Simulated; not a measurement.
This input was run:

```
crystal:
  lattice:
    - [8.7876985888, 0.0, 0.0]
    - [0.0, 6.2138412632, 0.0]
    - [0.0, 0.0, 26.3524739416]
  atoms:
    - { symbol: Ga, position: [0.25, 0.5, 0.3035768109] }
    - { symbol: Ga, position: [0.75, 0.5, 0.3035768109] }
    - { symbol: Sb, position: [0.5, 0.25, 0.3035768109] }
    - { symbol: Sb, position: [0.0, 0.25, 0.3035768109] }
    - { symbol: Ga, position: [0.5, 0.0, 0.3869437332] }
    - { symbol: Ga, position: [0.0, 0.0, 0.3869437332] }
    - { symbol: Sb, position: [0.75, 0.75, 0.3869437332] }
    - { symbol: Sb, position: [0.25, 0.75, 0.3869437332] }
    - { symbol: Ga, position: [0.7533752081, 0.5017352708, 0.4738242331] }
    - { symbol: Ga, position: [0.250770099, 0.5109786244, 0.4770089699] }
    - { symbol: Sb, position: [0.0033920397, 0.2562197797, 0.4689030849] }
    - { symbol: Sb, position: [0.501112978, 0.2560047817, 0.4712628442] }
    - { symbol: Ga, position: [0.0001166091, -0.020589669, 0.5460832163] }
    - { symbol: Ga, position: [0.4947754666, -0.0619364748, 0.5392116719] }
    - { symbol: Sb, position: [0.2446947604, 0.7310396216, 0.5660657266] }
    - { symbol: Sb, position: [0.7535353543, 0.7279012177, 0.5611105892] }
basis:
  ecutwfc: 420
kpoints:
  mp_grid: { grid: [2, 3, 1] }
hamiltonian:
  xc: pbe
scf:
  occupations: { method: gaussian, width: 0.1 }
output:
  forces: true
  eigenvalues: true
  write_density: true
  volumetric_format: npy
efield:
  axis: 3
  dipole_correction: true
  ramp_width: 0.04
```

Launched with:
```bash
dft run input.yaml --threads 4 --pin off --max-ram 10240MiB --backend cpu --events-out ev --progress --plain --runs-dir out
```

What does the potential across the slab give for the band edges against vacuum?

From the vacuum level at the right face the ionisation potential is 4.48 eV and the electron affinity 4.15 eV; at the left face they are 4.54 and 4.22 eV. The slab's gap, their difference before rounding, is 0.32 eV. The vacuum levels differ by 0.07 eV, so the slab carries a dipole along its normal. The outermost atoms are 6.9 Å apart, which leaves 19.4 Å of vacuum in a cell 26.4 Å high.

The atoms aren't at rest in this cell (largest force 1.2 eV/Å), so the relaxed material can differ. Spin-orbit coupling is left out, which matters for Sb.

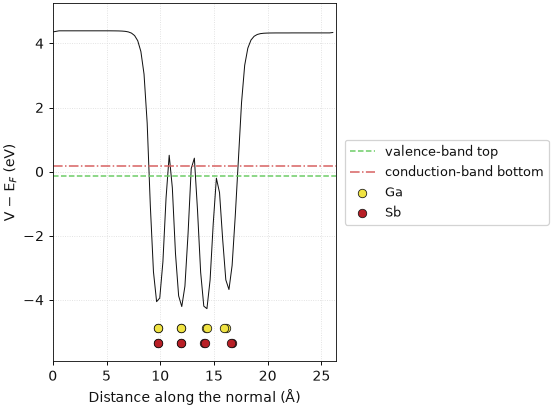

Plane-averaged electrostatic potential energy of an electron across the slab; circles at the bottom mark the heights of the atoms.

Timing: the PBE single point behind this (16 atoms in its input) took 23 s of wall time on 4 threads of AMD EPYC 7R32 (Zen 2), with a peak memory of 3.1 GiB. The host was shared with other jobs. The program was a development build.
